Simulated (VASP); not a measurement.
## Run report: BN, optical-spectrum calculation (part 1 of 3)

- system: BN (2 atoms in the cell)
- method: Kohn-Sham DFT of a periodic cell, LDA, VASP PAW LDA potentials, recommended, no spin polarisation (VASP 6.6.1)

The structure derives from a Materials Project entry. It belongs to a series of runs on one base structure; here: all atoms moved at random, sigma 0.02 A a component.

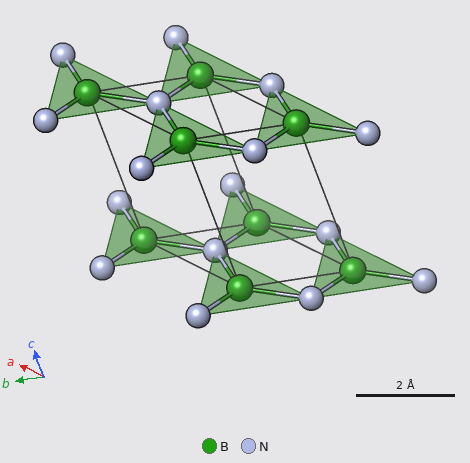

**Figure 1.** The structure as given in the input (polyhedral view of the reduced cell, seen at an oblique angle; polyhedra are completed across the faces of the cell).

INCAR
```
SYSTEM = BN
  PREC = Accurate
  ENCUT = 520
  EDIFF = 1E-6
  ISMEAR = 0
  SIGMA = 0.02
  LREAL = .FALSE.
  LASPH = .TRUE.
  NELM = 60
  ALGO = Normal
  ISIF = 2
  LWAVE = .FALSE.
  LCHARG = .FALSE.
  GGA = CA
  LOPTICS = .TRUE.
  NBANDS = 28
  NEDOS = 1000
  CSHIFT = 0.05
```

KPOINTS
```
regular mesh
0
G
  12 12 12
  0 0 0
```

POSCAR
```
BN
1.0
    1.2511217800      0.7223355000      3.3729344000
   -1.2511217800      0.7223355000      3.3729344000
    0.0000000000     -1.4446710000      3.3729344000
B N
1 1
Direct
    0.9937221600      0.0078664300      0.9976252400
    0.3387108400      0.3245665700      0.3348077600
```

Command:
```bash
cat potpaw_LDA.64/B/POTCAR potpaw_LDA.64/N/POTCAR > POTCAR
mpirun -np 1 vasp_std > vasp.out
```

OSZICAR
```
N       E                     dE             d eps       ncg     rms          rms(c)
DAV:   1     0.252983001887E+02    0.25298E+02   -0.37161E+03 49072   0.267E+02
DAV:   2    -0.204416207383E+02   -0.45740E+02   -0.43901E+02 59988   0.962E+01
DAV:   3    -0.212649163881E+02   -0.82330E+00   -0.81974E+00 58628   0.108E+01
DAV:   4    -0.212658989679E+02   -0.98258E-03   -0.98254E-03 56180   0.407E-01
DAV:   5    -0.212659000568E+02   -0.10889E-05   -0.10889E-05 56228   0.134E-02    0.783E+00
DAV:   6    -0.195122876397E+02    0.17536E+01   -0.45860E+00 53572   0.517E+00    0.349E+00
DAV:   7    -0.193180475824E+02    0.19424E+00   -0.13787E-01 58460   0.139E+00    0.208E+00
DAV:   8    -0.192598284893E+02    0.58219E-01   -0.76078E-02 55324   0.867E-01    0.241E-01
DAV:   9    -0.192595724869E+02    0.25600E-03   -0.15008E-03 54288   0.175E-01    0.131E-01
DAV:  10    -0.192595455241E+02    0.26963E-04   -0.14217E-04 58548   0.466E-02    0.241E-02
DAV:  11    -0.192595458498E+02   -0.32569E-06   -0.29040E-06 55368   0.644E-03
   1 F= -.19259546E+02 E0= -.19259546E+02  d E =-.428221E-12
 imaginary and real dielectric function
```

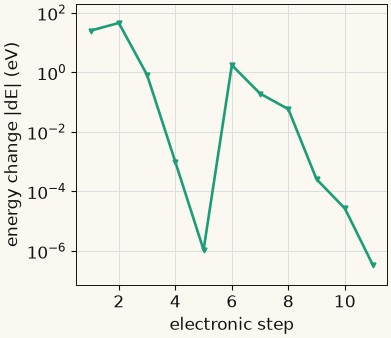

**Figure 2.** Convergence of the self-consistent field: energy change |dE| against the electronic step. It takes 11 electronic steps. The density is held fixed in the first few steps, and dE rises again when its update begins.

Parts of OUTCAR
```
SYSTEM = BN
   PREC = Accurate
   ENCUT = 520
   EDIFF = 1E-6
   ISMEAR = 0
   LREAL = .FALSE.
   LASPH = .TRUE.
   NELM = 60
   ISIF = 2
   GGA = CA

 ion  position               nearest neighbor table
   1  0.994  0.008  0.998-   2 1.42   2 1.44   2 1.48
   2  0.339  0.325  0.335-   1 1.42   1 1.44   1 1.48

  LATTYP: Found a trigonal (rhomboedric) cell.
 ALAT       =     3.6692997629
 COS(alpha) =     0.7674786788

  Lattice vectors:

 A1 = (   1.2511217800,   0.7223355000,   3.3729344000)
 A2 = (  -1.2511217800,   0.7223355000,   3.3729344000)
 A3 = (   0.0000000000,  -1.4446710000,   3.3729344000)

Analysis of symmetry for initial positions (statically):
=====================================================================
 Subroutine PRICEL returns:
 Original cell was already a primitive cell.

 Routine SETGRP: Setting up the symmetry group for a
 trigonal (rhombohedral) supercell.

 Subroutine GETGRP returns: Found  1 space group operations
 (whereof  1 operations were pure point group operations)
 out of a pool of 12 trial point group operations.

The static configuration has the point symmetry C_1 .

Analysis of symmetry for dynamics (positions and initial velocities):
=====================================================================
 Subroutine PRICEL returns:
 Original cell was already a primitive cell.

 Routine SETGRP: Setting up the symmetry group for a
 trigonal (rhombohedral) supercell.

 Subroutine GETGRP returns: Found  1 space group operations
 (whereof  1 operations were pure point group operations)
 out of a pool of 12 trial point group operations.

The dynamic configuration has the point symmetry C_1 .

 Subroutine INISYM returns: Found  1 space group operations
 (whereof  1 operations are pure point group operations),
 and found     1 'primitive' translations

----------------------------------------------------------------------------------------

                                     Primitive cell

  volume of cell :      18.2893

  direct lattice vectors                    reciprocal lattice vectors
     1.251121780  0.722335500  3.372934400     0.399641352  0.230733041  0.098825916
    -1.251121780  0.722335500  3.372934400    -0.399641352  0.230733041  0.098825916
     0.000000000 -1.444671000  3.372934400     0.000000000 -0.461466082  0.098825916

  length of vectors
     3.669299763  3.669299763  3.669299765     0.471929559  0.471929559  0.471929557

  position of ions in fractional coordinates (direct lattice)
     0.993722160  0.007866430  0.997625240
     0.338710840  0.324566570  0.334807760

  ion indices of the primitive-cell ions
   primitive index   ion index
                 1           1
                 2           2

----------------------------------------------------------------------------------------

 KPOINTS: regular mesh

Automatic generation of k-mesh.
 Grid dimensions read from file:
 generate k-points for:   12   12   12

 Generating k-lattice:

  Cartesian coordinates                     Fractional coordinates (reciprocal lattice)
     0.033303446  0.019227753  0.008235493     0.083333333  0.000000000  0.000000000
    -0.033303446  0.019227753  0.008235493     0.000000000  0.083333333  0.000000000
     0.000000000 -0.038455507  0.008235493     0.000000000  0.000000000  0.083333333

  Length of vectors
     0.039327463  0.039327463  0.039327463

  Shift w.r.t. Gamma in fractional coordinates (k-lattice)
     0.000000000  0.000000000  0.000000000

 Subroutine IBZKPT returns following result:
 ===========================================

 Found    868 irreducible k-points:

 Following reciprocal coordinates:
            Coordinates               Weight
  0.000000  0.000000  0.000000      1.000000
  0.083333  0.000000  0.000000      2.000000
  0.000000  0.083333  0.000000      2.000000
  0.000000  0.000000  0.083333      2.000000
  0.166667  0.000000  0.000000      2.000000
  0.000000  0.166667  0.000000      2.000000
  0.000000  0.000000  0.166667      2.000000
  0.250000  0.000000  0.000000      2.000000
  0.000000  0.250000  0.000000      2.000000
  0.000000  0.000000  0.250000      2.000000
  0.333333  0.000000  0.000000      2.000000
  0.000000  0.333333  0.000000      2.000000
  0.000000  0.000000  0.333333      2.000000
  0.416667  0.000000  0.000000      2.000000
  0.000000  0.416667  0.000000      2.000000
  0.000000  0.000000  0.416667      2.000000
  0.500000  0.000000  0.000000      1.000000
  0.000000  0.500000  0.000000      1.000000
  0.000000  0.000000  0.500000      1.000000
  0.083333  0.083333  0.000000      2.000000
 -0.083333 -0.000000 -0.083333      2.000000
  0.000000  0.083333  0.083333      2.000000
  0.166667  0.083333  0.000000      2.000000
 -0.166667  0.000000 -0.083333      2.000000
 [... further k-points ...]
   k-points           NKPTS =    868   k-points in BZ     NKDIM =    868   number of bands    NBANDS=     28
   number of dos      NEDOS =   1000   number of ions     NIONS =      2
   total plane-waves  NPLWV =  21952
   dimension x,y,z NGX =    28 NGY =   28 NGZ =   28
   dimension x,y,z NGXF=    56 NGYF=   56 NGZF=   56
   ions per type =               1   1
   NGX,Y,Z   is equivalent  to a cutoff of  12.69, 12.69, 12.69 a.u.
   NGXF,Y,Z  is equivalent  to a cutoff of  25.37, 25.37, 25.37 a.u.
 SYSTEM =  BN
   PREC   = accura    normal or accurate (medium, high low for compatibility)
   ISTART =      0    job   : 0-new  1-cont  2-samecut
   ICHARG =      2    charge: 1-file 2-atom 10-const
   ISPIN  =      1    spin polarized calculation?
   LNONCOLLINEAR =      F non collinear calculations
   LSORBIT =      F    spin-orbit coupling
   LASPH  =      T    aspherical Exc in radial PAW
   ENCUT  =  520.0 eV  38.22 Ry    6.18 a.u.   6.82  6.82  6.82*2*pi/ulx,y,z
   NELM   =     60;   NELMIN=  2; NELMDL= -5     # of ELM steps
   EDIFF  = 0.1E-05   stopping-criterion for ELM
   LREAL  =      F    real-space projection
   EDIFFG = 0.1E-04   stopping-criterion for IOM
   NSW    =      0    number of steps for IOM
   IBRION =     -1    ionic relax: 0-MD 1-quasi-New 2-CG
   NFREE  =      0    steps in history (QN), initial steepest desc. (CG)
   ISIF   =      2    stress and relaxation
   ISYM   =      2    0-nonsym 1-usesym 2-fastsym
   POTIM  = 0.5000    time-step for ionic-motion
   TEBEG  =    0.0;   TEEND  =   0.0 temperature during run
   PSTRESS=    0.0 pullay stress
   NELECT =       8.0000    total number of electrons
   NUPDOWN=      -1.0000    fix difference up-down
   EMIN   =  10.00;   EMAX   =-10.00  energy-range for DOS
   EFERMI =   0.00;   METHOD = LEGACY
   ISMEAR =     0;   SIGMA  =   0.02  broadening in eV -4-tet -1-fermi 0-gaus
   EFERMI_NEDOS =   21; number of points for ismear=-14 and -15
   IALGO  =     38    algorithm
   IMIX   =      4    mixing-type and parameters
     AMIX     =   0.40;   BMIX     =  1.00
     AMIX_MAG =   1.60;   BMIX_MAG =  1.00
  volume/ion in A,a.u.               =       9.14        61.71
  Fermi-wavevector in a.u.,A,eV,Ry     =   1.242717  2.348395 21.012099  1.544346
  Thomas-Fermi vector in A             =   2.377059
   LORBIT       =      0    0 simple, 1 ext, 2 COOP (PROOUT), +10 PAW based schemes
   GGA     = CA    functional components
   LHFCALC =     F    Hartree Fock is set to
   AEXX    =    0.0000 exact exchange contribution
   IVDW    =     0    specifies the selected vdW correction
   LEPSILON=     F    determine dielectric tensor
   LRPA    =     F    only Hartree local field effects (RPA)
 non-spin polarized calculation
 Gauss-broadening in eV      SIGMA  =   0.02
  energy-cutoff  :      520.00
  volume of cell :       18.29
 maximum number of plane-waves:       517
   NGX = 13   NGY = 13   NGZ = 13

 number of electron       8.0000000 magnetization

 Free energy of the ion-electron system (eV)
  ---------------------------------------------------
  ext. energy  EPLUGINS =         0.00000000
  ---------------------------------------------------
  free energy    TOTEN  =       -19.25954585 eV

  energy without entropy =      -19.25954585  energy(sigma->0) =      -19.25954585

 E-fermi :   2.0937     XC(G=0): -10.4315     alpha+bet :-11.0128

 val. band max:        2.0091072875   @ k =  -0.0833  -0.4167   0.2500
 cond. band min:       5.9092534873   @ k =   0.0000   0.5000   0.5000
 fundamental gap:      3.9001461998
 Fermi energy:         2.0936902383

 k-point     1 :       0.0000    0.0000    0.0000
  band No.  band energies     occupation
      1     -15.5651      2.00000
      2      -2.2078      2.00000
      3       0.2790      2.00000
      4       1.1301      2.00000
      5       6.8429      0.00000
      6      12.9908      0.00000
      7      14.1522      0.00000
      8      14.9824      0.00000
      9      16.8199      0.00000
     10      27.6364      0.00000
     11      29.3904      0.00000
     12      30.8057      0.00000
     13      31.0851      0.00000
     14      33.3788      0.00000
     15      33.5777      0.00000
     16      38.1247      0.00000

 k-point     2 :       0.0833    0.0000    0.0000
  band No.  band energies     occupation
      1     -15.4282      2.00000
      2      -2.0575      2.00000
      3      -0.2098      2.00000
      4       0.8160      2.00000
      5       7.1175      0.00000
      6      13.3743      0.00000
      7      14.2167      0.00000
      8      14.5132      0.00000
      9      17.2880      0.00000
     10      27.6729      0.00000
     11      28.0725      0.00000
     12      29.3775      0.00000
     13      30.6444      0.00000
     14      34.7598      0.00000
     15      35.5240      0.00000
     16      39.5935      0.00000

 k-point     3 :       0.0000    0.0833    0.0000
  band No.  band energies     occupation
      1     -15.4255      2.00000
      2      -2.0616      2.00000
      3       0.0370      2.00000
      4       0.5348      2.00000
      5       7.1277      0.00000
      6      13.0266      0.00000
      7      14.5396      0.00000
      8      14.7147      0.00000
      9      17.1908      0.00000
     10      27.4522      0.00000
     11      28.0511      0.00000
     12      29.2745      0.00000
     13      31.0452      0.00000
     14      34.5742      0.00000
     15      35.5440      0.00000
     16      39.4959      0.00000

 k-point     4 :       0.0000    0.0000    0.0833
  band No.  band energies     occupation
      1     -15.4275      2.00000
      2      -2.0586      2.00000
      3      -0.1655      2.00000
      4       0.7652      2.00000
      5       7.1200      0.00000
      6      13.2019      0.00000
      7      14.4032      0.00000
      8      14.5468      0.00000
      9      17.2613      0.00000
     10      27.6058      0.00000
     11      28.0573      0.00000
     12      29.3631      0.00000
     13      30.7580      0.00000
     14      34.6806      0.00000
     15      35.5539      0.00000
     16      39.5643      0.00000

 k-point     5 :       0.1667    0.0000    0.0000
  band No.  band energies     occupation
      1     -15.0253      2.00000
      2      -1.6357      2.00000
      3      -1.4771      2.00000
      4       0.1018      2.00000
      5       7.8537      0.00000
      6      13.1813      0.00000
      7      13.5025      0.00000
      8      15.5274      0.00000
      9      18.3283      0.00000
     10      24.9781      0.00000
     11      27.3445      0.00000
     12      28.8042      0.00000
     13      30.9243      0.00000
     14      35.2883      0.00000
     15      37.1427      0.00000
     16      38.7924      0.00000

 [... the levels of 18 k-points are left out ...]

 k-point    24 :      -0.1667    0.0000   -0.0833
  band No.  band energies     occupation
      1     -15.1424      2.00000
      2      -1.8805      2.00000
      3      -0.8412      2.00000
      4       0.0036      2.00000
      5       7.8302      0.00000
      6      13.2871      0.00000
      7      13.7315      0.00000
      8      15.3087      0.00000
      9      17.9782      0.00000
     10      25.1203      0.00000
     11      28.0702      0.00000
     12      29.2388      0.00000
     13      31.0029      0.00000
     14      34.7114      0.00000
     15      37.0243      0.00000
     16      38.2114      0.00000

 [... further k-points ...]

 [bands above 16 left out]

------------------------ aborting loop because EDIFF is reached ----------------------------------------

  FORCE on cell =-STRESS in cart. coord.  units (eV):
  Direction    XX          YY          ZZ          XY          YZ          ZX
  --------------------------------------------------------------------------------------
  -------------------------------------------------------------------------------------
  Total       -0.5995449     -0.4104320     -0.1290899      0.4292853     -0.0001932      0.0017837
  in kB      -52.5211971    -35.9545729    -11.3085044     37.6061529     -0.0169289      0.1562589
  external PRESSURE =     -33.2614248 kB  Pullay stress =       0.0000000 kB

 VOLUME and BASIS-vectors are now :
 -----------------------------------------------------------------------------
  energy-cutoff  :      520.00
  volume of cell :       18.29
      direct lattice vectors                 reciprocal lattice vectors
     1.251121780  0.722335500  3.372934400     0.399641352  0.230733041  0.098825916
    -1.251121780  0.722335500  3.372934400    -0.399641352  0.230733041  0.098825916
     0.000000000 -1.444671000  3.372934400     0.000000000 -0.461466082  0.098825916

 POSITION                                       TOTAL-FORCE (eV/Angst)
 -----------------------------------------------------------------------------------
      1.23343     -0.71776      6.74322         1.416225     -0.302854     -0.019920
      0.01770     -0.00458      3.36648        -1.416225      0.302854      0.019920
 -----------------------------------------------------------------------------------
    total drift:                               -0.000030     -0.000004      0.000036

  FREE ENERGIE OF THE ION-ELECTRON SYSTEM (eV)
  ---------------------------------------------------
  free  energy   TOTEN  =       -19.2595458498 eV

  energy  without entropy=      -19.2595458498  energy(sigma->0) =      -19.25954585

 electrical conductivity sigma (Mega S m-1) (frequency dependency in vasprun.xml)
  --------------------------------------------------------------------------------------
       0.000       0.000       0.000
       0.000       0.000       0.000
       0.000       0.000       0.000
```

Timing: the VASP run behind this (2 atoms in its input) took 5.5 min on one MPI rank of AMD EPYC 9R45 (Zen 5). The host was shared, so the time is rough.
